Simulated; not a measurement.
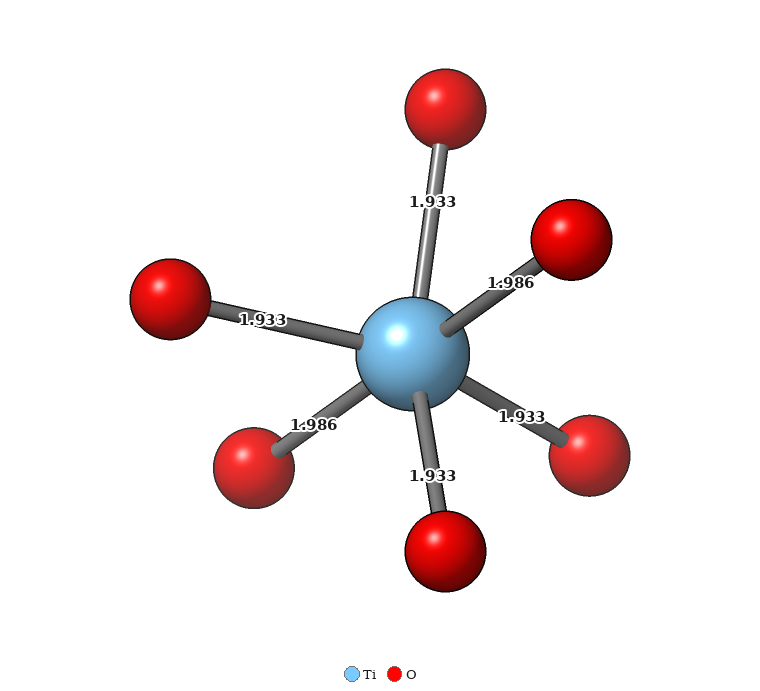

The surroundings of site Ti1 (at 0.000, 0.000, 0.000) in TiO₂ (I4_1/amd), with bond lengths in Å.

The cell is taken from coordinates from a relaxation with DFT r2SCAN, scalar-relativistic, plane waves, PAW.

```
CELL_PARAMETERS angstrom
3.77788 0.00000 0.00000
0.00000 3.77788 0.00000
0.00000 0.00000 9.58340
ATOMIC_POSITIONS crystal
Ti 0.00000 0.00000 0.00000
Ti 0.00000 0.50000 0.25000
O 0.00000 0.50000 0.45728
O 0.00000 0.00000 0.20728
O 0.00000 0.50000 0.04272
O 0.50000 0.50000 0.29272
Ti 0.50000 0.50000 0.50000
Ti 0.50000 0.00000 0.75000
O 0.50000 0.00000 0.95728
O 0.50000 0.50000 0.70728
O 0.50000 0.00000 0.54272
O 0.00000 0.00000 0.79272
```

Bond valence s = exp((R0 − d)/b), R0 fitted to published crystal structures with b = 0.37 Å; R0 in Å: Ti3+–O 1.778; Ti4+–O 1.801.

Question: Which oxidation state of Ti do these bonds support?

Answer: With the Ti3+ parameters the computed sum is 4 × 0.658 + 2 × 0.570 = 3.77. With the Ti4+ parameters the computed sum is 4 × 0.700 + 2 × 0.607 = 4.01. The sum matches its own assumption best for Ti4+, which also balances the formula's charge.

Question: And over the whole structure?

Answer:
```tsv
site	x, y, z	formal valence	bond-valence sum	difference
Ti1	0.000, 0.000, 0.000	+4	4.06	0.06
O1	0.000, 0.500, 0.457	−2	2.03	0.03
```

These sums include all anions within 5 Å. The global instability index (root mean square of the differences over all atoms) is 0.05 v.u.: little strain.

Run time: the r2SCAN cell relaxation behind this (6 atoms in its input) took 81 s (wall time) on one thread of Arm Neoverse V2, with a peak memory of 0.59 GiB. Launch command: `dft run input.yaml --threads 1 --pin off --max-ram 2560MiB --backend cpu --events-out ev --progress --plain --runs-dir out`. The host was shared, and the program was a development build.
